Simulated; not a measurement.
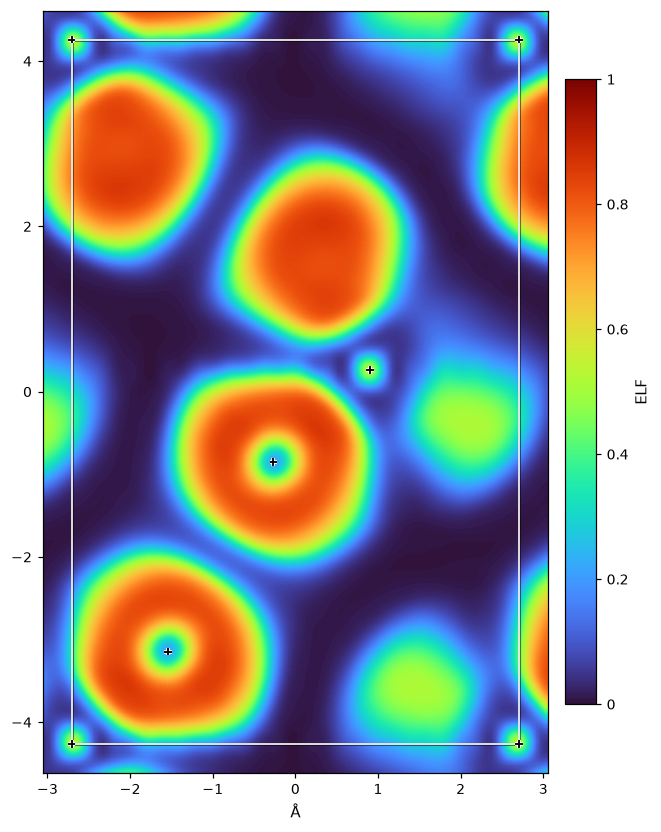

The ELF on a plane through atoms (crosses mark nuclei in the plane).

Theory: DFT r2SCAN, scalar-relativistic, plane waves, PAW.

Candidates:
A. SiO2, a = 4.92 Å, b = 4.92 Å, c = 5.41 Å, α = 90.00°, β = 90.00°, γ = 120.00°. Space group P3₂21.
B. BaGa2H2, a = 4.46 Å, b = 4.46 Å, c = 5.06 Å, α = 90.00°, β = 90.00°, γ = 120.00°. Space group P-3m1; not relaxed (largest force 0.5 eV/Å).

Q: Which candidate gave the map?

A: Candidate A: SiO2 on the (110) plane of the conventional cell, which holds Si and O. Si–O (1.62 Å): the ELF peaks at about 0.85 between the atoms: a short, strongly polar bond.

Timing: of two timed runs behind this, the shorter needed 26 s of wall time and the longer 76 s, on 1 to 2 threads of Arm Neoverse V1 or Intel Xeon 6975P-C (Granite Rapids). Shared hosts; development build.
